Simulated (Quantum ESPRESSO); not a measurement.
Electronic-structure run, with input and output: CuO (part 1 of 2)

System: CuO (Cc, 4 atoms in the cell).
Method: Kohn-Sham DFT of a periodic cell, PBE with D3(BJ), DFT+U, SSSP 1.3 efficiency PBE, spin-polarised (Quantum ESPRESSO 7.5).

The structure derives from an entry of the Crystallography Open Database.

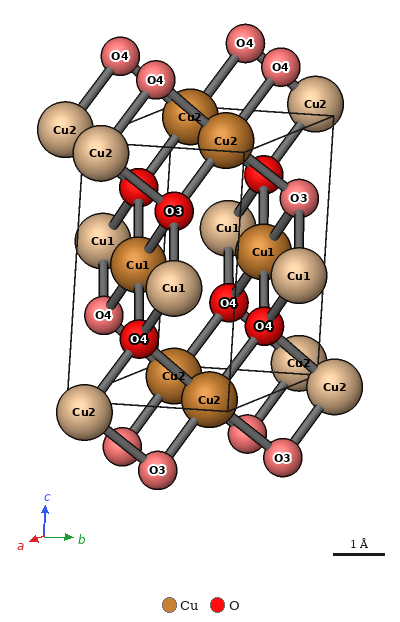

**Figure 1.** The structure (ball-and-stick view of the cell 2 times as large as that of the calculation, set on its symmetry axes, seen slightly off an axis; neighbours outside the cell are drawn fainter; atoms are numbered from 1 in the order of the input). Near neighbours in the crystal (not all of them lie inside the picture): Cu has 4 O at 1.91 to 2.02 Å; O has 4 Cu at 1.91 to 2.02 Å.

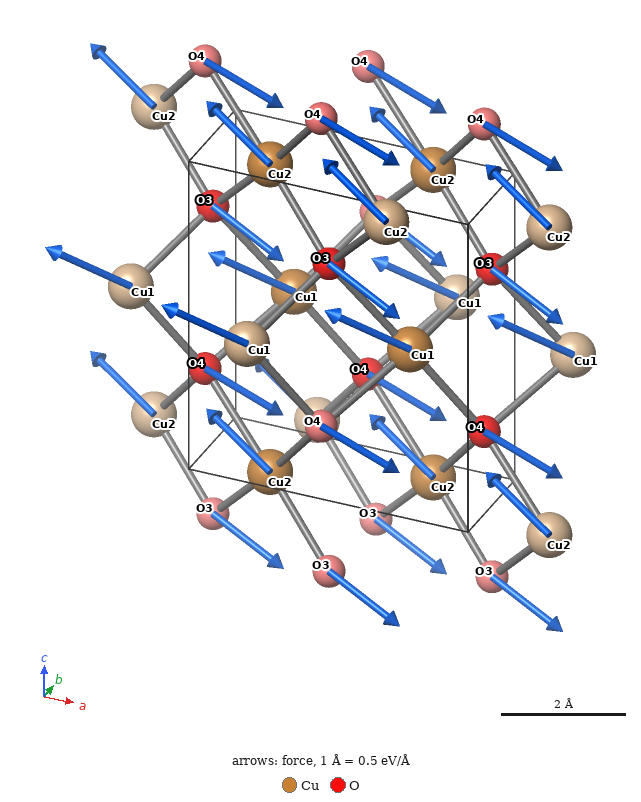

**Figure 2.** Forces on the atoms as blue arrows (ball-and-stick view of the cell 2 times as large as that of the calculation, set on its symmetry axes, seen slightly off an axis; neighbours outside the cell are drawn fainter; atoms are numbered from 1 in the order of the input). The largest act on Cu1, Cu2 (0.84 eV/Å); O3, O4 (0.75 eV/Å). The geometry is not a stationary point of this energy.

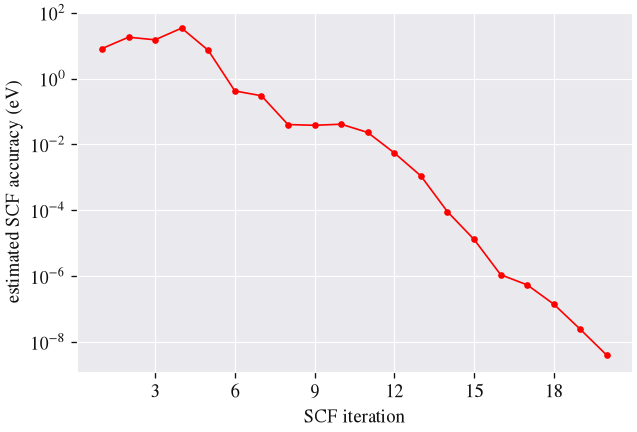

**Figure 3.** Convergence of the self-consistent field: estimated SCF accuracy against the iteration. The field takes 20 iterations in all.

The input and output of the run follow.

## The input
```
&CONTROL
  calculation = 'scf'
  prefix = 'pwscf'
  outdir = './tmp'
  pseudo_dir = './pseudo'
  tprnfor = .true.
  tstress = .true.
  disk_io = 'low'
/
&SYSTEM
  ibrav = 0
  nat = 4
  ntyp = 2
  ecutwfc = 55
  ecutrho = 440
  nbnd = 28
  occupations = 'smearing'
  smearing = 'mp'
  degauss = 0.00999582
  nspin = 2
  starting_magnetization(1) = 0.0545
  starting_magnetization(2) = 0
  tot_magnetization = 0
  vdw_corr = 'grimme-d3'
  dftd3_version = 4
  starting_ns_eigenvalue(1,1,1) = 0.149
  starting_ns_eigenvalue(2,1,1) = 0.354
  starting_ns_eigenvalue(3,1,1) = 0.512
  starting_ns_eigenvalue(4,1,1) = 0.638
  starting_ns_eigenvalue(5,1,1) = 0.046
  starting_ns_eigenvalue(1,2,1) = 0.004
  starting_ns_eigenvalue(2,2,1) = 0.364
  starting_ns_eigenvalue(3,2,1) = 0.338
  starting_ns_eigenvalue(4,2,1) = 0.741
  starting_ns_eigenvalue(5,2,1) = 0.795
  nosym = .true.
/
&ELECTRONS
  conv_thr = 8d-10
  electron_maxstep = 120
  mixing_beta = 0.3
/
ATOMIC_SPECIES
Cu    63.5460 Cu.paw.z_11.ld1.psl.v1.0.0-low.upf
O     15.9990 O.pbe-n-kjpaw_psl.0.1.UPF
CELL_PARAMETERS angstrom
   2.3446500000   -1.7134000000    0.0000000000
   2.3446500000    1.7134000000    0.0000000000
  -0.8605543552    0.0000000000    5.0594363927
ATOMIC_POSITIONS crystal
Cu     0.4968000000    0.0032000000    0.5000000000
Cu     0.0032000000    0.4968000000    0.0000000000
O      0.4056000000    0.5714000000    0.7537000000
O      0.5714000000    0.4056000000    0.2537000000
K_POINTS automatic
6 6 3 0 0 0
HUBBARD {ortho-atomic}
U Cu-3d 5.3
```

## File bands.in
```
&CONTROL
  calculation = 'bands'
  prefix = 'pwscf'
  outdir = './tmp'
  pseudo_dir = './pseudo'
  disk_io = 'low'
  verbosity = 'high'
/
&SYSTEM
  ibrav = 0
  nat = 4
  ntyp = 2
  ecutwfc = 55
  ecutrho = 440
  nbnd = 28
  occupations = 'smearing'
  smearing = 'mp'
  degauss = 0.00999582
  nspin = 2
  starting_magnetization(1) = 0.0545
  starting_magnetization(2) = 0
  tot_magnetization = 0
  vdw_corr = 'grimme-d3'
  dftd3_version = 4
  starting_ns_eigenvalue(1,1,1) = 0.149
  starting_ns_eigenvalue(2,1,1) = 0.354
  starting_ns_eigenvalue(3,1,1) = 0.512
  starting_ns_eigenvalue(4,1,1) = 0.638
  starting_ns_eigenvalue(5,1,1) = 0.046
  starting_ns_eigenvalue(1,2,1) = 0.004
  starting_ns_eigenvalue(2,2,1) = 0.364
  starting_ns_eigenvalue(3,2,1) = 0.338
  starting_ns_eigenvalue(4,2,1) = 0.741
  starting_ns_eigenvalue(5,2,1) = 0.795
  nosym = .true.
/
&ELECTRONS
  conv_thr = 1d-08
  electron_maxstep = 120
  mixing_beta = 0.3
  diago_full_acc = .true.
/
ATOMIC_SPECIES
Cu    63.5460 Cu.paw.z_11.ld1.psl.v1.0.0-low.upf
O     15.9990 O.pbe-n-kjpaw_psl.0.1.UPF
CELL_PARAMETERS angstrom
   2.3446500000   -1.7134000000    0.0000000000
   2.3446500000    1.7134000000    0.0000000000
  -0.8605543552    0.0000000000    5.0594363927
ATOMIC_POSITIONS crystal
Cu     0.4968000000    0.0032000000    0.5000000000
Cu     0.0032000000    0.4968000000    0.0000000000
O      0.4056000000    0.5714000000    0.7537000000
O      0.5714000000    0.4056000000    0.2537000000
K_POINTS crystal
60
 0.0000000000  0.0000000000  0.0000000000 1
-0.0625000000 -0.0625000000  0.0000000000 1
-0.1250000000 -0.1250000000  0.0000000000 1
-0.1875000000 -0.1875000000  0.0000000000 1
-0.2500000000 -0.2500000000  0.0000000000 1
-0.3125000000 -0.3125000000  0.0000000000 1
-0.3750000000 -0.3750000000  0.0000000000 1
-0.4375000000 -0.4375000000  0.0000000000 1
-0.5000000000 -0.5000000000  0.0000000000 1
-0.5124731437 -0.5124731437  0.1628207747 1
-0.5249462874 -0.5249462874  0.3256415493 1
-0.5000000000 -0.5000000000  0.5000000000 1
-0.5668390452 -0.4331609548  0.5000000000 1
-0.6336780905 -0.3663219095  0.5000000000 1
-0.3663219095  0.3663219095  0.5000000000 1
-0.3205316708  0.3205316708  0.5000000000 1
-0.2747414321  0.2747414321  0.5000000000 1
-0.2289511934  0.2289511934  0.5000000000 1
-0.1831609548  0.1831609548  0.5000000000 1
-0.1373707161  0.1373707161  0.5000000000 1
-0.0915804774  0.0915804774  0.5000000000 1
-0.0457902387  0.0457902387  0.5000000000 1
 0.0000000000  0.0000000000  0.5000000000 1
-0.0593817141 -0.0593817141  0.5217948063 1
-0.1187634282 -0.1187634282  0.5435896127 1
-0.1781451422 -0.1781451422  0.5653844190 1
-0.2375268563 -0.2375268563  0.5871792253 1
-0.2969085704 -0.2969085704  0.6089740317 1
-0.3562902845 -0.3562902845  0.6307688380 1
-0.4156719985 -0.4156719985  0.6525636443 1
-0.4750537126 -0.4750537126  0.6743584507 1
-0.5000000000 -0.5000000000  0.0000000000 1
-0.5563157068 -0.4436842932  0.0000000000 1
-0.6126314136 -0.3873685864  0.0000000000 1
-0.3873685864  0.3873685864  0.0000000000 1
-0.3443276323  0.3443276323  0.0000000000 1
-0.3012866783  0.3012866783  0.0000000000 1
-0.2582457243  0.2582457243  0.0000000000 1
-0.2152047702  0.2152047702  0.0000000000 1
-0.1721638162  0.1721638162  0.0000000000 1
-0.1291228621  0.1291228621  0.0000000000 1
-0.0860819081  0.0860819081  0.0000000000 1
-0.0430409540  0.0430409540  0.0000000000 1
 0.0000000000  0.0000000000  0.0000000000 1
-0.0714285714  0.0000000000  0.0000000000 1
-0.1428571429  0.0000000000  0.0000000000 1
-0.2142857143  0.0000000000  0.0000000000 1
-0.2857142857  0.0000000000  0.0000000000 1
-0.3571428571  0.0000000000  0.0000000000 1
-0.4285714286  0.0000000000  0.0000000000 1
-0.5000000000  0.0000000000  0.0000000000 1
-0.5000000000  0.0000000000  0.5000000000 1
-0.4375000000  0.0000000000  0.4375000000 1
-0.3750000000  0.0000000000  0.3750000000 1
-0.3125000000  0.0000000000  0.3125000000 1
-0.2500000000  0.0000000000  0.2500000000 1
-0.1875000000  0.0000000000  0.1875000000 1
-0.1250000000  0.0000000000  0.1250000000 1
-0.0625000000  0.0000000000  0.0625000000 1
 0.0000000000  0.0000000000  0.0000000000 1
HUBBARD {ortho-atomic}
U Cu-3d 5.3
```

Launched with:
```bash
OMP_NUM_THREADS=1 pw.x -in pw.in > pw.out
OMP_NUM_THREADS=1 pw.x -in bands.in > bands.out
```

## Output
```
This program is part of the open-source Quantum ESPRESSO suite
     for quantum simulation of materials; please cite
         "P. Giannozzi et al., J. Phys.:Condens. Matter 21 395502 (2009);
         "P. Giannozzi et al., J. Phys.:Condens. Matter 29 465901 (2017);
         "P. Giannozzi et al., J. Chem. Phys. 152 154105 (2020);
          URL
     in publications or presentations arising from this work. More details at

     file Cu.paw.z_11.ld1.psl.v1.0.0-low.upf: wavefunction(s)  4S 3D renormalized
     file O.pbe-n-kjpaw_psl.0.1.UPF: wavefunction(s)  2P renormalized

     G-vector sticks info
     --------------------
     sticks:   dense  smooth     PW     G-vecs:    dense   smooth      PW
     Sum        1009     499    159                42765    15113    2619

     Using Slab Decomposition

     bravais-lattice index     =            0
     lattice parameter (alat)  =       5.4877  a.u.
     unit-cell volume          =     274.3251 (a.u.)^3
     number of atoms/cell      =            4
     number of atomic types    =            2
     number of electrons       =        34.00 (up:  17.00, down:  17.00)
     number of Kohn-Sham states=           28
     kinetic-energy cutoff     =      55.0000  Ry
     charge density cutoff     =     440.0000  Ry
     scf convergence threshold =      8.0E-10
     mixing beta               =       0.3000
     number of iterations used =            8  plain     mixing
     Exchange-correlation= SLA  PW   PBX  PBC
                           (   1   4   3   4   0   0   0)
     Hubbard projectors: ortho-atomic
     Hubbard parameters of DFT+U (Dudarev formulation) in eV:
     U(Cu-3d) =  5.3000

     Internal variables: lda_plus_u =T, lda_plus_u_kind = 0

     Internal variables: orbital_resolved =F, hub_pot_fix =F, apply_U = F

     celldm(1)=   5.487734  celldm(2)=   0.000000  celldm(3)=   0.000000
     celldm(4)=   0.000000  celldm(5)=   0.000000  celldm(6)=   0.000000

     crystal axes: (cart. coord. in units of alat)
               a(1) = (   0.807391  -0.590017   0.000000 )
               a(2) = (   0.807391   0.590017   0.000000 )
               a(3) = (  -0.296336   0.000000   1.742240 )

     reciprocal axes: (cart. coord. in units 2 pi/alat)
               b(1) = (  0.619279 -0.847433  0.105332 )
               b(2) = (  0.619279  0.847433  0.105332 )
               b(3) = ( -0.000000  0.000000  0.573974 )

     PseudoPot. # 1 for Cu read from file:
     Cu.paw.z_11.ld1.psl.v1.0.0-low.upf
     Pseudo is Projector augmented-wave + core cor, Zval = 11.0
     Generated using &quot;atomic&quot; code by A. Dal Corso  v.6.3MaX
     Shape of augmentation charge: PSQ
     Using radial grid of 1199 points,  6 beta functions with:
                l(1) =   0
                l(2) =   0
                l(3) =   1
                l(4) =   1
                l(5) =   2
                l(6) =   2
     Q(r) pseudized with 0 coefficients

     PseudoPot. # 2 for O  read from file:
     O.pbe-n-kjpaw_psl.0.1.UPF
     Pseudo is Projector augmented-wave + core cor, Zval =  6.0
     Generated using "atomic" code by A. Dal Corso  v.5.0.99 svn rev. 10869
     Shape of augmentation charge: BESSEL
     Using radial grid of 1095 points,  4 beta functions with:
                l(1) =   0
                l(2) =   0
                l(3) =   1
                l(4) =   1
     Q(r) pseudized with 0 coefficients

     atomic species   valence    mass     pseudopotential
     Cu               11.00    63.54600     Cu( 1.00)
     O                 6.00    15.99900     O ( 1.00)

     Starting magnetic structure
     atomic species   magnetization
     Cu              0.054
     O               0.000

     No symmetry found

   Cartesian axes

     site n.     atom                  positions (alat units)
         1        Cu     tau(   1) = (   0.2555275  -0.2912324   0.8711199  )
         2        Cu     tau(   2) = (   0.4036954   0.2912324   0.0000000  )
         3        O      tau(   3) = (   0.5654725   0.0978248   1.3131261  )
         4        O      tau(   4) = (   0.7136404  -0.0978248   0.4420062  )

     --------------------------------------------
     DFT-D3 Dispersion Correction (3-body terms):
     --------------------------------------------
       Reference C6 values for interpolation:

         atom   Coordination number   C6
         O          0.000            31.01
         O          0.993            25.63
         O          1.989            20.74
         Cu         0.000           674.36
         Cu         0.958           349.99

       Values used:

         atom   Coordination number  R0_AB[au]  C6      C8
         Cu         5.213            3.119    349.99  28675.33
         Cu         5.213            3.119    349.99  28675.33
         O          3.539            2.345     20.74    418.58
         O          3.539            2.345     20.74    418.58

         Molecular C6 ( Ry / a.u.^6 ) =      2086.27

     number of k points=    56  Methfessel-Paxton smearing, width (Ry)=  0.0100
                       cart. coord. in units 2pi/alat
        k(    1) = (   0.0000000   0.0000000   0.0000000), wk =   0.0092593
        k(    2) = (   0.0000000   0.0000000   0.1913246), wk =   0.0185185
        k(    3) = (   0.1032131   0.1412389   0.0175554), wk =   0.0185185
        k(    4) = (   0.1032131   0.1412389   0.2088800), wk =   0.0185185
        k(    5) = (   0.1032131   0.1412389  -0.1737692), wk =   0.0185185
        k(    6) = (   0.2064263   0.2824777   0.0351108), wk =   0.0185185
        k(    7) = (   0.2064263   0.2824777   0.2264354), wk =   0.0185185
        k(    8) = (   0.2064263   0.2824777  -0.1562138), wk =   0.0185185
        k(    9) = (  -0.3096394  -0.4237166  -0.0526662), wk =   0.0092593
        k(   10) = (  -0.3096394  -0.4237166   0.1386584), wk =   0.0185185
        k(   11) = (   0.1032131  -0.1412389   0.0175554), wk =   0.0185185
        k(   12) = (   0.1032131  -0.1412389   0.2088800), wk =   0.0185185
        k(   13) = (   0.1032131  -0.1412389  -0.1737692), wk =   0.0185185
        k(   14) = (   0.2064263  -0.0000000   0.0351108), wk =   0.0185185
        k(   15) = (   0.2064263  -0.0000000   0.2264354), wk =   0.0185185
        k(   16) = (   0.2064263  -0.0000000  -0.1562138), wk =   0.0185185
        k(   17) = (   0.3096394   0.1412389   0.0526662), wk =   0.0185185
        k(   18) = (   0.3096394   0.1412389   0.2439909), wk =   0.0185185
        k(   19) = (   0.3096394   0.1412389  -0.1386584), wk =   0.0185185
        k(   20) = (  -0.2064263  -0.5649555  -0.0351108), wk =   0.0185185
        k(   21) = (  -0.2064263  -0.5649555   0.1562138), wk =   0.0185185
        k(   22) = (  -0.2064263  -0.5649555  -0.2264354), wk =   0.0185185
        k(   23) = (  -0.1032131  -0.4237166  -0.0175554), wk =   0.0185185
        k(   24) = (  -0.1032131  -0.4237166   0.1737692), wk =   0.0185185
        k(   25) = (  -0.1032131  -0.4237166  -0.2088800), wk =   0.0185185
        k(   26) = (   0.0000000  -0.2824777   0.0000000), wk =   0.0185185
        k(   27) = (   0.0000000  -0.2824777   0.1913246), wk =   0.0185185
        k(   28) = (   0.0000000  -0.2824777  -0.1913246), wk =   0.0185185
        k(   29) = (   0.2064263  -0.2824777   0.0351108), wk =   0.0185185
        k(   30) = (   0.2064263  -0.2824777   0.2264354), wk =   0.0185185
        k(   31) = (   0.2064263  -0.2824777  -0.1562138), wk =   0.0185185
        k(   32) = (   0.3096394  -0.1412389   0.0526662), wk =   0.0185185
        k(   33) = (   0.3096394  -0.1412389   0.2439909), wk =   0.0185185
        k(   34) = (   0.3096394  -0.1412389  -0.1386584), wk =   0.0185185
        k(   35) = (   0.4128525  -0.0000000   0.0702217), wk =   0.0185185
        k(   36) = (   0.4128525  -0.0000000   0.2615463), wk =   0.0185185
        k(   37) = (   0.4128525  -0.0000000  -0.1211029), wk =   0.0185185
        k(   38) = (  -0.1032131  -0.7061943  -0.0175554), wk =   0.0185185
        k(   39) = (  -0.1032131  -0.7061943   0.1737692), wk =   0.0185185
        k(   40) = (  -0.1032131  -0.7061943  -0.2088800), wk =   0.0185185
        k(   41) = (  -0.0000000  -0.5649555  -0.0000000), wk =   0.0185185
        k(   42) = (  -0.0000000  -0.5649555   0.1913246), wk =   0.0185185
        k(   43) = (  -0.0000000  -0.5649555  -0.1913246), wk =   0.0185185
        k(   44) = (   0.1032131  -0.4237166   0.0175554), wk =   0.0185185
        k(   45) = (   0.1032131  -0.4237166   0.2088800), wk =   0.0185185
        k(   46) = (   0.1032131  -0.4237166  -0.1737692), wk =   0.0185185
        k(   47) = (  -0.3096394   0.4237166  -0.0526662), wk =   0.0092593
        k(   48) = (  -0.3096394   0.4237166   0.1386584), wk =   0.0185185
        k(   49) = (  -0.2064263   0.5649555  -0.0351108), wk =   0.0185185
        k(   50) = (  -0.2064263   0.5649555   0.1562138), wk =   0.0185185
        k(   51) = (  -0.2064263   0.5649555  -0.2264354), wk =   0.0185185
        k(   52) = (  -0.1032131   0.7061943  -0.0175554), wk =   0.0185185
        k(   53) = (  -0.1032131   0.7061943   0.1737692), wk =   0.0185185
        k(   54) = (  -0.1032131   0.7061943  -0.2088800), wk =   0.0185185
        k(   55) = (  -0.6192788   0.0000000  -0.1053325), wk =   0.0092593
        k(   56) = (  -0.6192788   0.0000000   0.0859921), wk =   0.0185185

     Dense  grid:    42765 G-vectors     FFT dimensions: (  40,  40,  72)

     Smooth grid:    15113 G-vectors     FFT dimensions: (  25,  25,  45)

     Generating pointlists ...
     new r_m :   0.2709 (alat units)  1.4868 (a.u.) for type    1
     new r_m :   0.2709 (alat units)  1.4868 (a.u.) for type    2

     Initial potential from superposition of free atoms

     starting charge      33.9995, renormalised to      34.0000

     STARTING HUBBARD OCCUPATIONS:

     =================== HUBBARD OCCUPATIONS ===================
     ------------------------ ATOM    1 ------------------------
     Tr[ns(  1)] (up, down, total) =   5.00000  4.50000  9.50000
     Atomic magnetic moment for atom   1 =   0.50000
     SPIN  1
     eigenvalues:
       1.000  1.000  1.000  1.000  1.000
     eigenvectors (columns):
       1.000  0.000  0.000  0.000  0.000
       0.000  1.000  0.000  0.000  0.000
       0.000  0.000  1.000  0.000  0.000
       0.000  0.000  0.000  1.000  0.000
       0.000  0.000  0.000  0.000  1.000
     occupation matrix ns (before diag.):
       1.000  0.000  0.000  0.000  0.000
       0.000  1.000  0.000  0.000  0.000
       0.000  0.000  1.000  0.000  0.000
       0.000  0.000  0.000  1.000  0.000
       0.000  0.000  0.000  0.000  1.000
     SPIN  2
     eigenvalues:
       0.900  0.900  0.900  0.900  0.900
     eigenvectors (columns):
       1.000  0.000  0.000  0.000  0.000
       0.000  1.000  0.000  0.000  0.000
       0.000  0.000  1.000  0.000  0.000
       0.000  0.000  0.000  1.000  0.000
       0.000  0.000  0.000  0.000  1.000
     occupation matrix ns (before diag.):
       0.900  0.000  0.000  0.000  0.000
       0.000  0.900  0.000  0.000  0.000
       0.000  0.000  0.900  0.000  0.000
       0.000  0.000  0.000  0.900  0.000
       0.000  0.000  0.000  0.000  0.900
     ------------------------ ATOM    2 ------------------------
     Tr[ns(  2)] (up, down, total) =   5.00000  4.50000  9.50000
     Atomic magnetic moment for atom   2 =   0.50000
     SPIN  1
     eigenvalues:
       1.000  1.000  1.000  1.000  1.000
     eigenvectors (columns):
       1.000  0.000  0.000  0.000  0.000
       0.000  1.000  0.000  0.000  0.000
       0.000  0.000  1.000  0.000  0.000
       0.000  0.000  0.000  1.000  0.000
       0.000  0.000  0.000  0.000  1.000
     occupation matrix ns (before diag.):
       1.000  0.000  0.000  0.000  0.000
       0.000  1.000  0.000  0.000  0.000
       0.000  0.000  1.000  0.000  0.000
       0.000  0.000  0.000  1.000  0.000
       0.000  0.000  0.000  0.000  1.000
     SPIN  2
     eigenvalues:
```

The PBE+D3(BJ)+U band structure behind this (4 atoms in its input) took 4.3 min on one thread of Arm Neoverse V1. The host was shared with other jobs.
